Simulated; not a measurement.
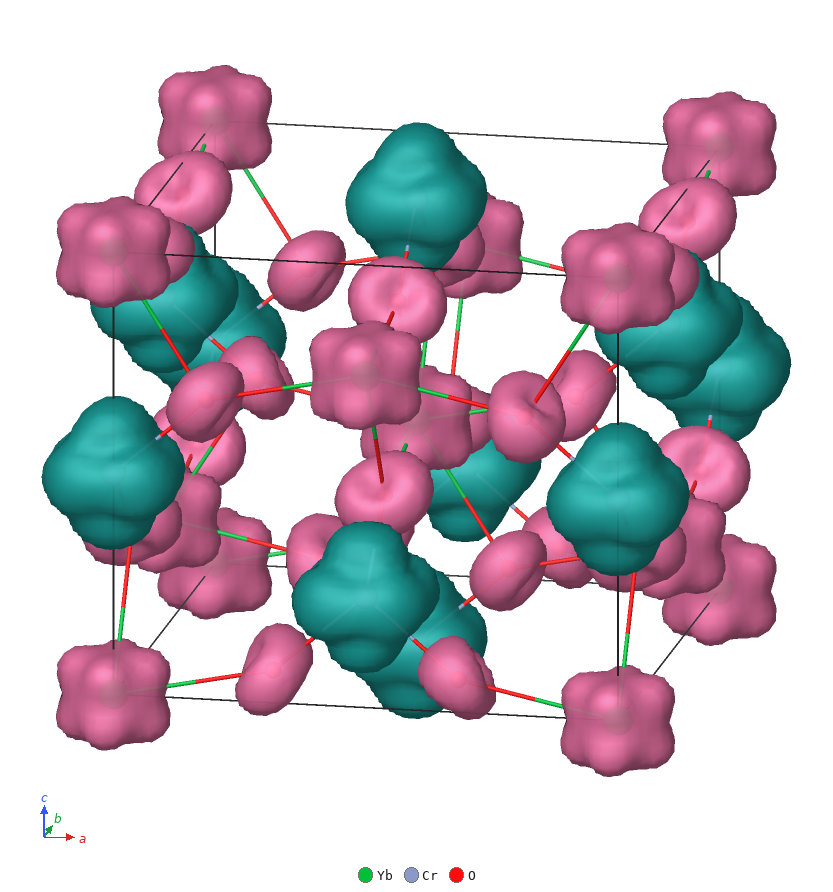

Figure. YbCrO4. Isosurfaces of the spin density (up minus down) at +0.08 (teal) and −0.08 e/Å³ (pink), seen slightly off an axis. Sticks mark near contacts.

Space group I4₁/amd; Hubbard U of 6 eV on Yb f, 5 eV on Cr d and 7 eV on O p only; spin-polarised.

All numbers below come from DFT PBE+U, scalar-relativistic, plane waves, PAW.

The density is the valence pseudo-density of a PAW calculation; it isn't the true density close to the nuclei.

### Which atoms carry the moments, and with what signs?

The spin density sits on Yb: −1.0 μB (×4); Cr: +1.4 μB (×4) in one cell of 24 atoms, with smaller moments on other sites: O (up to −0.18 μB): ferrimagnetic (opposed moments on unlike sites) in this solution. The cell of the calculation (24 atoms) carries 0.0 μB of net spin moment.

Time and hardware: the PBE+U single point behind this (24 atoms in its input) took 17 s of wall time on 8 threads of Arm Neoverse V1, with a peak memory of 2.1 GiB. The host was shared with other jobs. The program was a development build.
